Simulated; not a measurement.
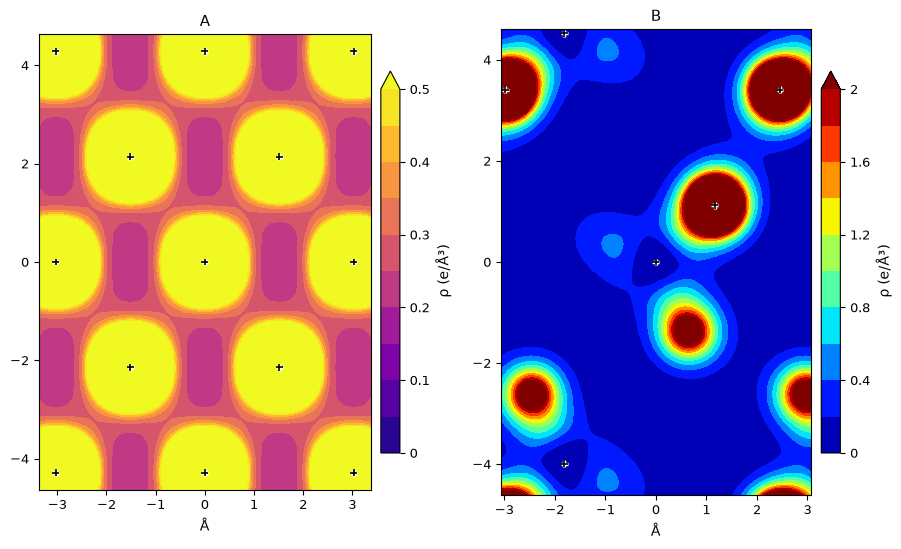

The valence electron density of 2 systems, each on a plane through atoms (crosses mark nuclei in the plane).

The calculation used Kohn-Sham DFT of a periodic cell, r2SCAN, built-in PAW.

System 1: Cr, the (110) plane of the conventional cell. Space group Im-3m; a structure from a database of computed crystals, not necessarily the ambient phase; computed pressure about −37 GPa in this cell; the program warned that a starting moment wasn't kept; spin-polarised, but the moments vanished.

```yaml
crystal:
  lattice:
    - [3.02713, 0.00000, 0.00000]
    - [0.00000, 3.02713, 0.00000]
    - [0.00000, 0.00000, 3.02713]
  atoms:
    - { symbol: Cr, position: [0.00000, 0.00000, 0.00000] }
    - { symbol: Cr, position: [0.50000, 0.50000, 0.50000] }
```

System 2: SiO₂, the (110) plane of the conventional cell. Space group P3₂21; a structure from a database of computed crystals, not necessarily the ambient phase.

```
Si O
1.0
     4.91656    0.00000    0.00000
    -2.45828    4.25786    0.00000
     0.00000    0.00000    5.43163
Si O
3 6
Direct
  0.46880 0.00000 0.66667
  0.53120 0.53120 0.00000
  0.00000 0.46880 0.33333
  0.73144 0.14454 0.45218
  0.85546 0.58690 0.11885
  0.41310 0.26856 0.78551
  0.26856 0.41310 0.21449
  0.58690 0.85546 0.88115
  0.14454 0.73144 0.54782
```

### Which map belongs to which system?

Panel A is system 1, Cr: the plane holds Cr. Cr–Cr (2.62 Å): ρ is about 0.3 e/Å³ halfway. Panel B is system 2, SiO₂: the plane holds Si and O. Si–O (1.62 Å): ρ at the midpoint is about 1.3 e/Å³.

Wall-clock times: r2SCAN single point, 7.1 s on one thread of Intel Xeon at 2.3 GHz; r2SCAN band structure (9 atoms), 52 s on 4 threads of Arm Neoverse N1. Launch command of the longer: `dft run input.yaml --threads 4 --pin off --max-ram 11264MiB --backend cpu --events-out ev --progress --plain --runs-dir out`. The times give a sense of scale, and aren't a controlled comparison. The hosts were shared, and the program was a development build.
